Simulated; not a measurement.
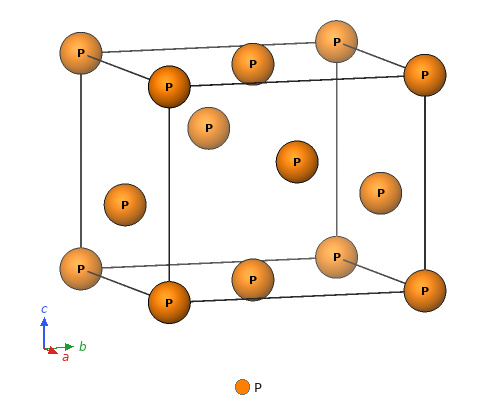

Drawn in the spheres-only manner and seen slightly off an axis. The lines enclose the conventional unit cell; boundary atoms appear with their images.

Cell constants: a = 8.464 Å, b = 8.464 Å, c = 6.808 Å, α = 90.00°, β = 90.00°, γ = 90.00°.

### Determine the atoms per cell.

4 (phosphorus), counting shared atoms by their share.

### Identify the space group.

P4/nmm (No. 129), with P on 2a and P on 2c.

Origin of the cell: a structure listed in the Materials Project. The cell was then strained or its atoms displaced on purpose. An electronic-structure calculation with the program was run on it.

The r2SCAN single point behind this (4 atoms in its input) took 58 s of wall time on 2 threads of Arm Neoverse V1, with a peak memory of 1.7 GiB. The host was shared, so the time is rough. The program was a development build.
